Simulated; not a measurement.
**Single-point calculation of GdSF (part 3 of 3)**

GdSF (P4/nmm, 6 atoms in the cell); DFT PBE+U, spin-orbit coupling, plane waves, PAW, Ueff = 8 eV on Gd atom 1 f; Ueff = 8 eV on Gd atom 2 f; cutoff 420 eV, 5×5×3 k-mesh, Gaussian smearing of 0.05 eV. The structure derives from an entry of the Crystallography Open Database. It belongs to a series of runs on one base structure; here: canted directions free.

Geometry of the input (Å; fractional positions):
```
3.8297  0.0000  0.0000
0.0000  3.8297  0.0000
0.0000  0.0000  6.8529
Gd 0.5000  0.0000  0.2295
Gd 0.0000  0.5000  0.7705
S  0.5000  0.0000  0.6450
S  0.0000  0.5000  0.3550
F  0.0000  0.0000  0.0000
F  0.5000  0.5000  0.0000
```

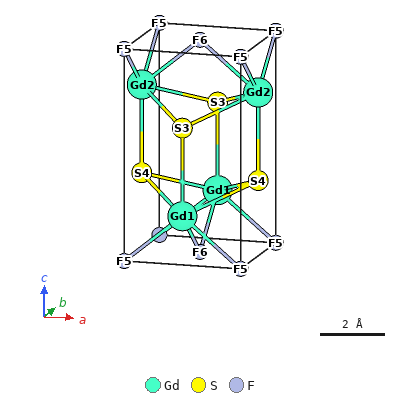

Fig. 1: The input geometry (ball-and-stick view of the cell of the calculation, seen slightly off an axis; atoms are numbered from 1 in the order of the input).

The program's output, continued:
```
  k-point 2: bands = ["-33.4314", "-33.4266", "-30.3665", "-30.3590", "-13.7945", "-13.6049", "-13.1326", "-12.8325", "-12.5138", "-12.4415", "-12.2142", "-12.0811", "-9.5246", "-9.4613", "-8.4796", "-8.4258", "-7.8341", "-7.7504", "-7.3535", "-7.2408", "-0.5742", "-0.5409", "0.1562", "0.1756", "2.5673", "2.5865", "2.6746", "2.6821", "2.7746", "2.8025", "2.8715", "2.8915", "2.9962", "3.0187", "3.1179", "3.1280", "3.2388", "3.2589", "5.0821", "5.0947", "5.1803", "5.1918", "5.3643", "5.3998", "5.5257", "5.5600", "6.4715", "6.4985", "6.5450", "6.5602", "8.5317", "8.5631", "8.8472", "8.8690", "9.3791", "9.3846", "10.0492", "10.0616", "10.4916", "10.4948", "10.9327", "10.9434", "13.4316", "13.6373", "14.4999", "14.6937", "15.0314", "15.1132", "15.1327", "15.2259", "15.5959", "15.6373", "15.8253", "15.8982", "15.9208", "15.9569"]
  k-point 39: bands = ["-33.4197", "-33.4185", "-30.3499", "-30.3480", "-13.6793", "-13.5372", "-13.2446", "-13.1282", "-12.6869", "-12.5478", "-12.2027", "-11.9983", "-9.5163", "-9.3329", "-8.5184", "-8.3921", "-7.9697", "-7.8228", "-7.4655", "-7.3739", "-0.0726", "-0.0390", "0.1928", "0.2235", "2.5892", "2.6004", "2.6762", "2.6963", "2.7931", "2.7996", "2.8983", "2.9187", "3.0071", "3.0201", "3.1102", "3.1407", "3.2431", "3.2645", "4.8510", "4.8551", "5.2934", "5.3022", "5.5036", "5.5102", "5.6134", "5.6173", "6.1655", "6.1909", "6.5953", "6.6213", "8.0204", "8.0464", "8.1769", "8.1936", "9.2650", "9.2986", "9.8153", "9.8292", "9.8874", "9.9210", "10.2045", "10.2164", "15.0032", "15.2028", "15.2309", "15.3870", "15.6670", "15.7609", "15.8124", "15.8798", "15.9521", "15.9962", "16.0352", "16.0578", "16.0908", "16.1520"]
Bands: 86, of which v1, the nominal top of the filled ones, is band 62 counted from 1 (61 counted from 0)
Projection manifold: j_resolved (fully-relativistic pseudo-atomic orbitals)
Initial density: handed on by an earlier stage of this run
Starting moments: Σ|m| = 14 μB on 2 of 6 sites; this step starts from the density that it was given
iter 1 solved again at ethr=1.72e-7 eV; its pass at ethr=3.10e-3 eV (dr2=1.06e-4 eV) is discarded
SCF iter   1: F=—  HF=-22117.439032 eV  |F-HF|=—  |Δ(HF+E_count)|=         —  Δρ=9.34e-6  dr2=2.62e-8  dr2_m=3.01e-8  ethr=1.72e-7  |M|=6.97e0 ∫|m|=1.42e1 μB  |m|>n=0.0e0 m-floor=0.0e0 τ_xc=2.4e-3 mc-row=0.0e0  β_m=0.30  ⟨swp⟩=4.0  Hψ=25876  notcnv=0
eigensolver tolerance schedule: the retry pair's looser diagonalisation over-reported the residual by 4062.44 of it (diagonalisation noise at 0.29 of the residual, at the tolerance the schedule requests for it); recorded, not acted on — ethr = c·dr2/N_el stays at c = 1.0e-1
preconditioner: auto → Resta (q_TF=auto, 2.517 Å⁻¹)  ε∞=4.5  [insulator: Δε(μ)=1.055 eV  Ē_g=14.979 eV  σ=0.050 eV  W_gap=1.00  n_scr=36 (ndim 8)  ℏωp=28.2 eV  f_vac=0.000  D(μ)=0.00/eV (n_scr^D=0)  ε∞_Penn≈4.5]
spin=Noncollinear: Resta preconditioning applied to the charge; magnetization (m_x, m_y, m_z) channels mix plain (no charge-response kernel on spin).
SCF iter   2: F=-22117.439032 eV  HF=-22117.439032 eV  |F-HF|=1.77e-8  |Δ(HF+E_count)|=   5.56e-8  Δρ=9.26e-6  dr2=1.20e-8  dr2_m=2.98e-8  ethr=4.22e-11  |M|=6.97e0 ∫|m|=1.42e1 μB  |m|>n=0.0e0 m-floor=0.0e0 τ_xc=2.4e-3 mc-row=0.0e0  ⟨swp⟩=16.7  Hψ=31509  notcnv=0
SCF 2 converged in 2 iterations: F = -22117.439032 eV  dr2 = 1.20e-8
  Residual-converged pass: ⟨swp⟩=1.0  Hψ=3600  notcnv=0  max |occ|·‖R‖ = 7.1e-9 eV (tolerance 1.0e-8 eV)  dr2=1.20e-8  dr2_m=2.98e-8  dr2_onsite=6.56e-8  max |Δocc| = 6.1e-62
SCF converged after 21 iterations (19 of them on 76 bands)
Magnetization: |M| = 6.9680 μB,  M = (+6.0344, +0.0000, +3.4840) μB
Absolute magnetization: 14.1850 μB (∫|m|, with the PAW one-centre terms)
  site 0: m = (+0.0103, -0.0000, +6.8784) μB, |m| = 6.8784 μB  (R = 1.02 Å)
  site 1: m = (+5.9620, +0.0000, -3.4302) μB, |m| = 6.8784 μB  (R = 1.02 Å)
  site 2: m = (-0.0376, -0.0000, +0.0063) μB, |m| = 0.0381 μB  (R = 1.17 Å)
  site 3: m = (-0.0134, +0.0000, -0.0357) μB, |m| = 0.0382 μB  (R = 1.17 Å)
  site 4: m = (-0.0041, +0.0000, -0.0024) μB, |m| = 0.0047 μB  (R = 1.02 Å)
  site 5: m = (-0.0041, -0.0000, -0.0023) μB, |m| = 0.0047 μB  (R = 1.02 Å)
Free energy (F): -22117.439032 eV
Harris-Foulkes:  -22117.439032 eV  (|F-HF|=1.77e-8)
Internal energy: -22117.439032 eV  (E = F + TS)
E sigma→0 (E₀):  -22117.439032 eV
Fermi energy:    11.759299 eV
--- Per-component energies (eV) ---
  E_band       = -75.186885
  E_kinetic    = 1439.443178
  E_local      = -5568.025332  (includes V_loc(G=0)·N_el)
  E_nonlocal   = 773.574969
  E_hartree    = 2286.823344
  E_xc         = -826.210409
  E_vxc        = -893.109816  (∫ρ·V_xc dr)
  E_hubbard    = 0.236675  (on-site DFT+U / exact-exchange correction)
  E_vhub       = -55.724254  (the Hubbard potential's part of the band-sum identity)
  E_paw        = -14516.238287  (= ΣΔE_a)
  E_vpaw       = -344.999210  (= ΣTr[D̂ρ^β])
  E_aug_tail   = 0.004116  (compensation charges beyond the density's cutoff)
  E_ewald      = -5707.047287
  E_smearing   = -0.000000  (= −TS)
  E_closure    = -0.000000  (closes the sum)
  Σ components = -22117.439032   (vs F -22117.439032, Δ=0.00e0)
--- Hubbard shell moments (per corrected site; Tr N, ν in electrons; μ in μ_B) ---
  shell 0: Tr N=7.0247  μ_S=(+0.0104, -0.0000, +6.9246)  μ_L=(+0.0000, +0.0000, +0.0240)  μ=(+0.0104, +0.0000, +6.9487)  ν=0.2128 along (+0.001, +0.000, +1.000)
  shell 1: Tr N=7.0247  μ_S=(+6.0021, -0.0000, -3.4533)  μ_L=(+0.0208, +0.0000, -0.0120)  μ=(+6.0229, +0.0000, -3.4653)  ν=0.2127 along (+0.867, +0.000, -0.499)
--- Specified on-site occupations, and those of the state reported ---
  electrons in the specified blocks: 13.8600 specified, 14.0494 found
  site 1 (l=f): largest change of an orbital's occupation 0.0800; electrons 6.9300 specified, 7.0247 found; spectral distance 0.0893
  site 0 (l=f): largest change of an orbital's occupation 0.0799; electrons 6.9300 specified, 7.0247 found; spectral distance 0.0893
--- Forces (eV/Å), atoms counted from 1 ---
  atom   1  Gd    -0.00000750     0.00000000     0.11856635
  atom   2  Gd    -0.00013607     0.00000000    -0.11852330
  atom   3  S     -0.00000884     0.00000000    -0.03646418
  atom   4  S      0.00001154     0.00000000     0.03659240
  atom   5  F     -0.00005288     0.00000000     0.00001891
  atom   6  F      0.00019380     0.00000000    -0.00018553
  max |Σ_I F_I| component: 4.65e-6 eV/Å
--- Stress (GPa, compression-positive) ---
        2.649352       0.000000       0.000342
        0.000000       2.648506       0.000000
        0.000394       0.000000       3.128953
  P = ⅓ Tr σ = 2.8089 GPa (28.089 kbar)
--- Band table (eV; the first three rows and the last of 40) ---
  k-point 0: bands = ["-33.4358", "-33.4298", "-30.3727", "-30.3635", "-13.7591", "-13.5456", "-13.1900", "-12.9137", "-12.3274", "-12.3241", "-12.3119", "-12.1398", "-9.4614", "-9.4071", "-8.4434", "-8.3589", "-7.8250", "-7.7411", "-7.3242", "-7.3005", "-0.7757", "-0.7462", "0.0041", "0.0062", "2.5729", "2.5846", "2.6716", "2.6853", "2.7737", "2.8018", "2.8626", "2.8852", "2.9884", "3.0201", "3.1043", "3.1242", "3.2264", "3.2420", "5.0378", "5.0427", "5.0735", "5.0776", "5.4096", "5.4729", "5.4958", "5.5436", "6.6640", "6.6807", "6.7248", "6.7402", "8.2315", "8.2777", "9.4350", "9.4411", "9.5922", "9.5950", "10.8334", "10.8462", "11.0882", "11.1120", "11.2056", "11.2317", "12.2869", "12.5212", "14.1072", "14.2990", "14.7232", "14.9208", "14.9355", "15.1510", "15.6373", "15.7022", "15.8293", "15.9106", "15.9239", "15.9637", "15.9895", "16.0774", "16.1106", "16.1614", "16.2137", "16.2661", "16.3175", "16.3471", "16.3965", "16.4661"]
  k-point 1: bands = ["-33.4352", "-33.4304", "-30.3717", "-30.3644", "-13.7517", "-13.5409", "-13.1998", "-12.9211", "-12.3275", "-12.3240", "-12.3114", "-12.1377", "-9.4611", "-9.4121", "-8.4833", "-8.3201", "-7.8687", "-7.6902", "-7.3240", "-7.2854", "-0.8593", "-0.8335", "0.1011", "0.1098", "2.5749", "2.5855", "2.6778", "2.6856", "2.7757", "2.7999", "2.8713", "2.9113", "2.9904", "3.0174", "3.1140", "3.1246", "3.2292", "3.2428", "5.0427", "5.0482", "5.0824", "5.0870", "5.2877", "5.3013", "5.4890", "5.5342", "6.6428", "6.6595", "6.7014", "6.7166", "8.5102", "8.5337", "9.5020", "9.5052", "9.6621", "9.6623", "10.2711", "10.2928", "11.0056", "11.0355", "11.1526", "11.1818", "12.6241", "12.8572", "13.6555", "13.8234", "14.7982", "14.9207", "15.1900", "15.5331", "15.6214", "15.7471", "15.8925", "15.9390", "15.9648", "16.0685", "16.1030", "16.1360", "16.1769", "16.2367", "16.3125", "16.3322", "16.3504", "16.4051", "16.4679", "16.5107"]
  k-point 2: bands = ["-33.4314", "-33.4266", "-30.3665", "-30.3590", "-13.7945", "-13.6049", "-13.1326", "-12.8325", "-12.5138", "-12.4415", "-12.2142", "-12.0811", "-9.5246", "-9.4614", "-8.4796", "-8.4258", "-7.8341", "-7.7504", "-7.3536", "-7.2408", "-0.5742", "-0.5409", "0.1563", "0.1756", "2.5673", "2.5864", "2.6746", "2.6820", "2.7746", "2.8024", "2.8714", "2.8914", "2.9961", "3.0187", "3.1179", "3.1280", "3.2387", "3.2589", "5.0820", "5.0947", "5.1803", "5.1918", "5.3643", "5.3997", "5.5257", "5.5600", "6.4715", "6.4984", "6.5449", "6.5601", "8.5317", "8.5631", "8.8473", "8.8690", "9.3791", "9.3847", "10.0492", "10.0616", "10.4916", "10.4948", "10.9327", "10.9434", "13.4316", "13.6373", "14.4999", "14.6937", "15.0314", "15.1132", "15.1327", "15.2259", "15.5959", "15.6373", "15.8253", "15.8982", "15.9208", "15.9569", "15.9995", "16.0484", "16.0716", "16.1019", "16.2145", "16.2618", "16.2890", "16.3228", "16.3579", "16.4098"]
  k-point 39: bands = ["-33.4197", "-33.4185", "-30.3499", "-30.3481", "-13.6794", "-13.5372", "-13.2447", "-13.1282", "-12.6869", "-12.5479", "-12.2027", "-11.9983", "-9.5163", "-9.3329", "-8.5184", "-8.3921", "-7.9698", "-7.8228", "-7.4655", "-7.3739", "-0.0725", "-0.0390", "0.1929", "0.2235", "2.5892", "2.6003", "2.6761", "2.6962", "2.7930", "2.7996", "2.8983", "2.9186", "3.0070", "3.0200", "3.1102", "3.1406", "3.2430", "3.2644", "4.8510", "4.8551", "5.2933", "5.3021", "5.5035", "5.5102", "5.6134", "5.6173", "6.1654", "6.1908", "6.5953", "6.6213", "8.0204", "8.0464", "8.1769", "8.1936", "9.2650", "9.2986", "9.8153", "9.8292", "9.8874", "9.9210", "10.2045", "10.2164", "15.0032", "15.2028", "15.2309", "15.3870", "15.6670", "15.7609", "15.8124", "15.8797", "15.9521", "15.9961", "16.0352", "16.0578", "16.0908", "16.1519", "16.1674", "16.2176", "16.2444", "16.2904", "16.3215", "16.3902", "16.4212", "16.4518", "16.5411", "16.5964"]
Occupation matrices written to [file]
--- Löwdin populations: 6 sites ---
  site symbol       q [e]
     0     Gd     17.1348
     1     Gd     17.1349
     2      S      6.3710
     3      S      6.3710
     4      F      7.4300
     5      F      7.4300
  spilling = 0.002070 (of n_electrons = 62.000000)
--- Occupation matrices: 2 shells (run DFT+U table (all-electron-ortho-atomic); ε = 9.60e-3) ---
  Gd0 f_4F: site group C4v (4mm)
  Gd0 f_4F spinor Tr n = 7.0247  λ = 0.002 0.002 0.004 0.004 0.005 0.005 0.005 1.000 1.000 1.000 1.000 1.000 1.000 1.000  [7× z3 0.14 E3/2(0.57) | 7× x(x2-3y2) 0.14 E3/2(0.57)]
  specified occupation → Gd0 f_4F spinor: matrix, ‖Δ‖_F = 0.2266, Tr Δ = -0.0947, displaced = 0.4053, d_λ = 0.0893; orbital distance = 0.2141
  Gd1 f_4F: site group C4v (4mm)
  Gd1 f_4F spinor Tr n = 7.0247  λ = 0.002 0.002 0.004 0.004 0.005 0.005 0.005 1.000 1.000 1.000 1.000 1.000 1.000 1.000  [7× xz2 0.14 E3/2(0.56) | 7× yz2 0.14 E3/2(0.58)]
  specified occupation → Gd1 f_4F spinor: matrix, ‖Δ‖_F = 0.2266, Tr Δ = -0.0947, displaced = 0.4054, d_λ = 0.0893; orbital distance = 0.2141
  Tr n, λ and their labels are of the run-group-symmetrised matrices; stabiliser: 2 of 32 elements of G0×{1,Θ} (closed), max defect 9.0e-16 at τ = 2.0e-3
```

Results in brief:

```csv
quantity,value
outcome,converged
space group (tolerance 0.01 Å),P4/nmm (129)
electrons treated,62
free energy,−22117.4390 eV
Fermi energy,11.759 eV
gap on the k-point mesh,1.06 eV
net moment of the cell,6.97 μB
integrated absolute moment,14.19 μB
pressure,2.81 GPa
largest force (length of the vector),0.119 eV/Å
hardware,"4 threads of Arm Neoverse V1, 24 GiB of memory available, shared host"
wall time,2.7 min (CPU time 11 min)
peak memory,1.6 GiB
```

Notes:

The program warns: the SCF threshold is looser than advised for the printed stress.
